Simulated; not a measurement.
# Run report: Cs16I15 (charge +1), field-gradient calculation (part 1 of 2)

The run: field-gradient calculation of Cs16I15 (defect cell, 31 atoms in the cell, total charge +1). Method and program: DFT, PBE, plane waves, PAW, no spin polarisation.

The structure derives from an entry of the Crystallography Open Database. Figures and captions count atoms from 1; the log counts them from 0 in places.

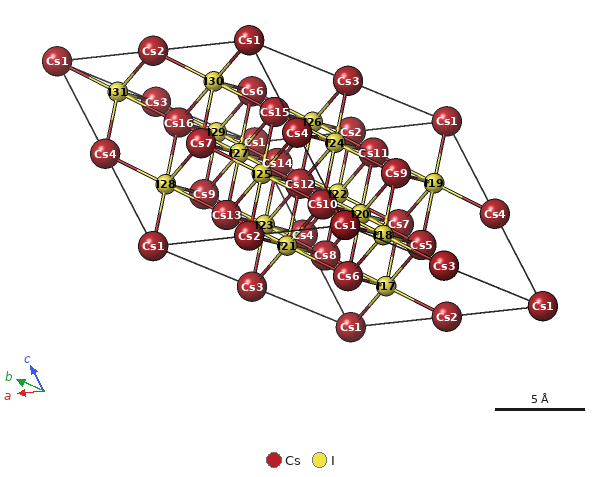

**Figure 1.** The input geometry (ball-and-stick view of the cell of the calculation, seen at an oblique angle; atoms are numbered from 1 in the order of the input). Near neighbours in the crystal (not all of them lie inside the picture): Cs has 7 I at 3.95 Å; Cs has 8 I at 3.95 Å; I has 8 Cs at 3.95 Å.

## Key numbers

| quantity | value |
| --- | --- |
| outcome | converged |
| electrons treated | 398 |
| free energy | −203478.4432 eV |
| Fermi energy | 5.391 eV |
| gap on the k-point mesh | 3.18 eV |
| pressure | 0.87 GPa |
| field gradient V_zz (10²¹ V/m²) | Cs 5.48, Cs 5.48, Cs 5.48, Cs 5.48, Cs 5.48, Cs −0.24, Cs −0.24, Cs 5.48 (the first 8 of 31 sites) |
| largest force (length of the vector) | 0.264 eV/Å |
| hardware | 4 threads of Arm Neoverse V1, 112 GiB of memory available, shared host |
| wall time | 83 s (CPU time 5.3 min) |
| peak memory | 5.4 GiB |

## Remarks

Settings noted for this run: scf.eigensolver.kind = "davidson", basis.precision = "f64". Warnings of the run: the field gradients leave out spin–orbit coupling.

## Input file
```yaml
crystal:
  lattice:
    - [0.0, 9.1334, 9.1334]
    - [9.1334, 0.0, 9.1334]
    - [9.1334, 9.1334, 0.0]
  atoms:
    - { symbol: Cs, position: [0.0, 0.0, 0.0] }
    - { symbol: Cs, position: [0.5, 0.0, 0.0] }
    - { symbol: Cs, position: [0.0, 0.5, 0.0] }
    - { symbol: Cs, position: [0.0, 0.0, 0.5] }
    - { symbol: Cs, position: [0.25, 0.25, 0.25] }
    - { symbol: Cs, position: [0.5, 0.5, 0.0] }
    - { symbol: Cs, position: [0.5, 0.0, 0.5] }
    - { symbol: Cs, position: [0.75, 0.25, 0.25] }
    - { symbol: Cs, position: [0.0, 0.5, 0.5] }
    - { symbol: Cs, position: [0.25, 0.75, 0.25] }
    - { symbol: Cs, position: [0.25, 0.25, 0.75] }
    - { symbol: Cs, position: [0.5, 0.5, 0.5] }
    - { symbol: Cs, position: [0.75, 0.75, 0.25] }
    - { symbol: Cs, position: [0.75, 0.25, 0.75] }
    - { symbol: Cs, position: [0.25, 0.75, 0.75] }
    - { symbol: Cs, position: [0.75, 0.75, 0.75] }
    - { symbol: I, position: [0.625, 0.125, 0.125] }
    - { symbol: I, position: [0.125, 0.625, 0.125] }
    - { symbol: I, position: [0.125, 0.125, 0.625] }
    - { symbol: I, position: [0.375, 0.375, 0.375] }
    - { symbol: I, position: [0.625, 0.625, 0.125] }
    - { symbol: I, position: [0.625, 0.125, 0.625] }
    - { symbol: I, position: [0.875, 0.375, 0.375] }
    - { symbol: I, position: [0.125, 0.625, 0.625] }
    - { symbol: I, position: [0.375, 0.875, 0.375] }
    - { symbol: I, position: [0.375, 0.375, 0.875] }
    - { symbol: I, position: [0.625, 0.625, 0.625] }
    - { symbol: I, position: [0.875, 0.875, 0.375] }
    - { symbol: I, position: [0.875, 0.375, 0.875] }
    - { symbol: I, position: [0.375, 0.875, 0.875] }
    - { symbol: I, position: [0.875, 0.875, 0.875] }
total_charge: 1
kpoints:
  mp_grid: { grid: [2, 2, 2] }
scf:
  occupations: { method: fermi_dirac, width: 0.01 }
  eigensolver: { kind: davidson }
hamiltonian:
  xc: pbe
  pseudopotentials: { kind: paw }
output:
  forces: true
  stress: true
  populations: true
  efg:
    quadrupole_moments_barn: { Cs: -0.00343, I: -0.68822 }
    contact_densities: true
basis:
  precision: f64
```

Command:
```bash
dft run input.yaml --threads 4 --pin off --max-ram 8192MiB --backend cpu --events-out ev --progress --plain --runs-dir out
```

## The program's output
```
I, Cs: output.efg is read without spin–orbit coupling, which moves field gradients at and beside such atoms by some per cent and up to a factor of two; PAW files take it under magnetization.noncollinear and magnetization.spin_orbit
Engine: dft, aarch64-unknown-linux-gnu
Pseudopotentials: kind: paw
Pseudopotential: Cs, paw, valence charge 9, recommended cutoff 420 eV (normal), Cs.paw
Pseudopotential: I, paw, valence charge 17, recommended cutoff 420 eV (normal), I.paw
Functional definition: PBE
  parameter kappa = 0.804
  parameter beta = 0.06672455060314922
  exchange = pbe_x(kappa = kappa, mu = beta*pi^2/3)
  correlation = pbe_c(beta = beta)
Crystal: 31 atoms, lattice volume = 1523.798 Å³
Basis set: ecut = 420 eV, 29795 PW (Γ), exchange–correlation on 180×180×180 points (8 copies of the dense FFT grid, shifted against one another)
Bands: 239, of which v1, the nominal top of the filled ones, is band 199 counted from 1 (198 counted from 0)
Symmetry: 48 space group operations
Space group: Fm-3m (ITA 225), of the structure as read, at distance tolerance 1.2e-4 Å
k-points: 3 of 8
Non-local potential: Cs, projectors of the file, l = 0: 3, l = 1: 2, l = 2: 2, l = 3: 2
Non-local potential: I, projectors of the file, l = 0: 2, l = 1: 2, l = 2: 2, l = 3: 2
PAW form: soft (Blöchl's): semilocal exchange-correlation on the pseudo side does not see the compensation charge
PAW one-centre angular grid: Cs, 194 points (default); XC on 64 Gauss nodes
PAW one-centre angular grid: I, 590 points (default); XC on 64 Gauss nodes
Initial density: superposition of atomic densities (neutral atoms scaled as one to the charged cell's electrons: chi_scale 0, normalization atom), corrected by the library's trained network
Initial wavefunctions: pseudopotential atomic-orbital guess
Functional: x = pbe(κ = 0.804, μ = 0.2195149727645171), c = pbe(β = 0.06672455060314922)
SCF iter   1: F=—  HF=-203478.571884 eV  |F-HF|=—  |Δ(HF+E_count)|=         —  Δρ=4.00e-3  dr2=4.08e-1  ethr=1.77e-3  ⟨swp⟩=20.0  Hψ=3741  notcnv=9
preconditioner: auto → Resta (q_TF=auto, 2.181 Å⁻¹)  ε∞=2.8  [insulator: Δε(μ)=3.266 eV  Ē_g=10.373 eV  σ=0.010 eV  W_gap=1.00  n_scr=282 (ndim 8)  ℏωp=14.0 eV  f_vac=0.047  D(μ)=0.00/eV (n_scr^D=0)  ε∞_Penn≈2.8]
SCF iter   2: F=—  HF=-203478.446454 eV  |F-HF|=—  |Δ(HF+E_count)|=   1.25e-1  Δρ=1.41e-3  dr2=5.59e-2  ethr=1.02e-4  ⟨swp⟩=17.3  Hψ=2079  notcnv=0  defer=1
iter 3 solved again at ethr=9.33e-7 eV; its pass at ethr=1.40e-5 eV (dr2=3.71e-3 eV) is discarded
SCF iter   3: F=—  HF=-203478.437609 eV  |F-HF|=—  |Δ(HF+E_count)|=   8.85e-3  Δρ=2.69e-4  dr2=3.70e-3  ethr=9.33e-7  ⟨swp⟩=9.3  Hψ=4005  notcnv=0  defer=9
SCF iter   4: F=—  HF=-203478.441762 eV  |F-HF|=—  |Δ(HF+E_count)|=   4.15e-3  Δρ=1.02e-4  dr2=6.58e-4  ethr=9.30e-7  ⟨swp⟩=8.3  Hψ=1778  notcnv=0  defer=7
SCF iter   5: F=—  HF=-203478.443153 eV  |F-HF|=—  |Δ(HF+E_count)|=   1.39e-3  Δρ=3.55e-5  dr2=5.15e-5  ethr=1.65e-7  ⟨swp⟩=7.3  Hψ=1750  notcnv=0  defer=6
SCF iter   6: F=—  HF=-203478.443196 eV  |F-HF|=—  |Δ(HF+E_count)|=   4.32e-5  Δρ=1.67e-5  dr2=5.69e-6  ethr=1.29e-8  ⟨swp⟩=5.0  Hψ=1877  notcnv=0  defer=4
SCF iter   7: F=—  HF=-203478.443196 eV  |F-HF|=—  |Δ(HF+E_count)|=   4.05e-7  Δρ=4.16e-6  dr2=3.45e-7  ethr=1.43e-9  ⟨swp⟩=5.0  Hψ=1781  notcnv=0  defer=4
SCF iter   8: F=-203478.443196 eV  HF=-203478.443196 eV  |F-HF|=3.01e-8  |Δ(HF+E_count)|=   2.79e-7  Δρ=9.83e-7  dr2=2.03e-8  ethr=8.67e-11  ⟨swp⟩=5.0  Hψ=1912  notcnv=0  defer=4
SCF 1 converged in 8 iterations: F = -203478.443196 eV  dr2 = 2.03e-8
  Residual-converged pass: ⟨swp⟩=3.3  Hψ=2000  notcnv=0  max |occ|·‖R‖ = 6.5e-6 eV (tolerance 6.7e-6 eV)  dr2=2.16e-8  dr2_onsite=3.79e-9  max |Δocc| = 0.0e0
  greatest PAW one-centre occupation: 0.999 electrons in one spin orbital (limit 2), on the I atom at site 29 (counted from 0), in its partial waves of l = 2
SCF converged after 8 iterations
Free energy (F): -203478.443196 eV
Harris-Foulkes:  -203478.443196 eV  (|F-HF|=3.01e-8)
Internal energy: -203478.443196 eV  (E = F + TS)
E sigma→0 (E₀):  -203478.443196 eV
Fermi energy:    5.390891 eV
--- Per-component energies (eV) ---
  E_band       = -6644.817386
  E_kinetic    = 5109.753393
  E_local      = -38593.247980  (includes V_loc(G=0)·N_el)
  E_nonlocal   = -871.647466
  E_hartree    = 19133.270068
  E_xc         = -4712.411273
  E_vxc        = -3955.734674  (∫ρ·V_xc dr)
  E_paw        = -153322.490536  (= ΣΔE_a)
  E_vpaw       = -6600.480609  (= ΣTr[D̂ρ^β])
  E_aug_tail   = 0.000043  (compensation charges beyond the density's cutoff)
  E_ewald      = -30221.669445
  E_smearing   = -0.000000  (= −TS)
  E_closure    = -0.000000  (closes the sum)
  E_deformation_potential = 11.026453  (in the stress; not in F)
  Σ components = -203478.443196   (vs F -203478.443196, Δ=0.00e0)
--- Forces (eV/Å), atoms counted from 1 ---
  atom   1  Cs    -0.12813729    -0.12813729    -0.12813729
  atom   2  Cs    -0.12813729     0.12813729     0.12813729
  atom   3  Cs     0.12813729    -0.12813729     0.12813729
  atom   4  Cs     0.12813729     0.12813729    -0.12813729
  atom   5  Cs     0.12813729     0.12813729     0.12813729
  atom   6  Cs     0.00498720     0.00498720    -0.00498720
  atom   7  Cs     0.00498720    -0.00498720     0.00498720
  atom   8  Cs     0.12813729    -0.12813729    -0.12813729
  atom   9  Cs    -0.00498720     0.00498720     0.00498720
  atom  10  Cs    -0.12813729     0.12813729    -0.12813729
  atom  11  Cs    -0.12813729    -0.12813729     0.12813729
  atom  12  Cs    -0.00498720    -0.00498720    -0.00498720
  atom  13  Cs    -0.00498720    -0.00498720     0.00498720
  atom  14  Cs    -0.00498720     0.00498720    -0.00498720
  atom  15  Cs     0.00498720    -0.00498720    -0.00498720
  atom  16  Cs     0.00498720     0.00498720     0.00498720
  atom  17  I     -0.00000000    -0.00000000    -0.00000000
  atom  18  I     -0.00000000     0.00000000     0.00000000
  atom  19  I     -0.00000000    -0.00000000    -0.00000000
  atom  20  I      0.00000000    -0.00000000     0.00000000
  atom  21  I     -0.00000000    -0.00000000     0.00000000
  atom  22  I     -0.00000000     0.00000000    -0.00000000
  atom  23  I     -0.26427310    -0.00000000    -0.00000000
  atom  24  I     -0.00000000    -0.00000000    -0.00000000
  atom  25  I      0.00000000    -0.26427310    -0.00000000
  atom  26  I      0.00000000    -0.00000000    -0.26427310
  atom  27  I      0.00000000    -0.00000000    -0.00000000
  atom  28  I      0.00000000    -0.00000000     0.26427310
  atom  29  I     -0.00000000     0.26427310    -0.00000000
  atom  30  I      0.26427310     0.00000000     0.00000000
  atom  31  I      0.00000000    -0.00000000     0.00000000
  max |Σ_I F_I| component: 1.67e-16 eV/Å
--- Stress (GPa, compression-positive) ---
        0.870722      -0.000000       0.000000
        0.000000       0.870722       0.000000
        0.000000      -0.000000       0.870722
  P = ⅓ Tr σ = 0.8707 GPa (8.707 kbar)
--- PAW observables at the nuclei: V_zz in 10²¹ V/m², potentials from the cell's mean, atoms counted from 1 ---
  atom   1  Cs V_zz =    +5.479038   η = 0.0000   by run symmetry: allowed   C_q = -0.4544 MHz
            electrostatic potential = -9372.935410 V   contact ρ = 1900604.424918 e/Å³
  atom   2  Cs V_zz =    +5.479038   η = 0.0000   by run symmetry: allowed   C_q = -0.4544 MHz
            electrostatic potential = -9372.935410 V   contact ρ = 1900604.424918 e/Å³
  atom   3  Cs V_zz =    +5.479038   η = 0.0000   by run symmetry: allowed   C_q = -0.4544 MHz
            electrostatic potential = -9372.935410 V   contact ρ = 1900604.424918 e/Å³
  atom   4  Cs V_zz =    +5.479038   η = 0.0000   by run symmetry: allowed   C_q = -0.4544 MHz
            electrostatic potential = -9372.935410 V   contact ρ = 1900604.424918 e/Å³
  atom   5  Cs V_zz =    +5.479038   η = 0.0000   by run symmetry: allowed   C_q = -0.4544 MHz
            electrostatic potential = -9372.935410 V   contact ρ = 1900604.424918 e/Å³
  atom   6  Cs V_zz =    -0.236338   η = 0.0000   by run symmetry: allowed   C_q = +0.0196 MHz
            electrostatic potential = -9373.284766 V   contact ρ = 1900604.146754 e/Å³
  atom   7  Cs V_zz =    -0.236338   η = 0.0000   by run symmetry: allowed   C_q = +0.0196 MHz
            electrostatic potential = -9373.284766 V   contact ρ = 1900604.146754 e/Å³
  atom   8  Cs V_zz =    +5.479038   η = 0.0000   by run symmetry: allowed   C_q = -0.4544 MHz
            electrostatic potential = -9372.935410 V   contact ρ = 1900604.424918 e/Å³
  atom   9  Cs V_zz =    -0.236338   η = 0.0000   by run symmetry: allowed   C_q = +0.0196 MHz
            electrostatic potential = -9373.284766 V   contact ρ = 1900604.146754 e/Å³
  atom  10  Cs V_zz =    +5.479038   η = 0.0000   by run symmetry: allowed   C_q = -0.4544 MHz
            electrostatic potential = -9372.935410 V   contact ρ = 1900604.424918 e/Å³
  atom  11  Cs V_zz =    +5.479038   η = 0.0000   by run symmetry: allowed   C_q = -0.4544 MHz
            electrostatic potential = -9372.935410 V   contact ρ = 1900604.424918 e/Å³
  atom  12  Cs V_zz =    -0.236338   η = 0.0000   by run symmetry: allowed   C_q = +0.0196 MHz
            electrostatic potential = -9373.284766 V   contact ρ = 1900604.146754 e/Å³
  atom  13  Cs V_zz =    -0.236338   η = 0.0000   by run symmetry: allowed   C_q = +0.0196 MHz
            electrostatic potential = -9373.284766 V   contact ρ = 1900604.146754 e/Å³
  atom  14  Cs V_zz =    -0.236338   η = 0.0000   by run symmetry: allowed   C_q = +0.0196 MHz
            electrostatic potential = -9373.284766 V   contact ρ = 1900604.146754 e/Å³
  atom  15  Cs V_zz =    -0.236338   η = 0.0000   by run symmetry: allowed   C_q = +0.0196 MHz
            electrostatic potential = -9373.284766 V   contact ρ = 1900604.146754 e/Å³
  atom  16  Cs V_zz =    -0.236338   η = 0.0000   by run symmetry: allowed   C_q = +0.0196 MHz
            electrostatic potential = -9373.284766 V   contact ρ = 1900604.146754 e/Å³
  atom  17  I  V_zz =    +1.355756   η = 0.3791   by run symmetry: allowed   C_q = -22.5613 MHz
            electrostatic potential = -8887.149460 V   contact ρ = 1603916.197681 e/Å³
  atom  18  I  V_zz =    +1.355756   η = 0.3791   by run symmetry: allowed   C_q = -22.5613 MHz
            electrostatic potential = -8887.149460 V   contact ρ = 1603916.197681 e/Å³
  atom  19  I  V_zz =    +1.355756   η = 0.3791   by run symmetry: allowed   C_q = -22.5613 MHz
            electrostatic potential = -8887.149460 V   contact ρ = 1603916.197681 e/Å³
  atom  20  I  V_zz =    -0.000000   η = 0.0000   by run symmetry: forbidden   C_q = +0.0000 MHz
            electrostatic potential = -8887.154086 V   contact ρ = 1603916.402700 e/Å³
  atom  21  I  V_zz =    +1.355756   η = 0.3791   by run symmetry: allowed   C_q = -22.5613 MHz
            electrostatic potential = -8887.149460 V   contact ρ = 1603916.197681 e/Å³
  atom  22  I  V_zz =    +1.355756   η = 0.3791   by run symmetry: allowed   C_q = -22.5613 MHz
            electrostatic potential = -8887.149460 V   contact ρ = 1603916.197681 e/Å³
  atom  23  I  V_zz =    +5.433098   η = 0.0000   by run symmetry: allowed   C_q = -90.4126 MHz
            electrostatic potential = -8886.976376 V   contact ρ = 1603916.409649 e/Å³
  atom  24  I  V_zz =    +1.355756   η = 0.3791   by run symmetry: allowed   C_q = -22.5613 MHz
            electrostatic potential = -8887.149460 V   contact ρ = 1603916.197681 e/Å³
  atom  25  I  V_zz =    +5.433098   η = 0.0000   by run symmetry: allowed   C_q = -90.4126 MHz
            electrostatic potential = -8886.976376 V   contact ρ = 1603916.409649 e/Å³
  atom  26  I  V_zz =    +5.433098   η = 0.0000   by run symmetry: allowed   C_q = -90.4126 MHz
            electrostatic potential = -8886.976376 V   contact ρ = 1603916.409649 e/Å³
  atom  27  I  V_zz =    +0.000000   η = 0.0000   by run symmetry: forbidden   C_q = -0.0000 MHz
            electrostatic potential = -8887.179839 V   contact ρ = 1603916.021409 e/Å³
  atom  28  I  V_zz =    +5.433098   η = 0.0000   by run symmetry: allowed   C_q = -90.4126 MHz
            electrostatic potential = -8886.976376 V   contact ρ = 1603916.409649 e/Å³
  atom  29  I  V_zz =    +5.433098   η = 0.0000   by run symmetry: allowed   C_q = -90.4126 MHz
            electrostatic potential = -8886.976376 V   contact ρ = 1603916.409649 e/Å³
  atom  30  I  V_zz =    +5.433098   η = 0.0000   by run symmetry: allowed   C_q = -90.4126 MHz
            electrostatic potential = -8886.976376 V   contact ρ = 1603916.409649 e/Å³
  atom  31  I  V_zz =    -0.000000   η = 0.0000   by run symmetry: forbidden   C_q = +0.0000 MHz
            electrostatic potential = -8887.154086 V   contact ρ = 1603916.402700 e/Å³
--- Band table (eV) ---
```
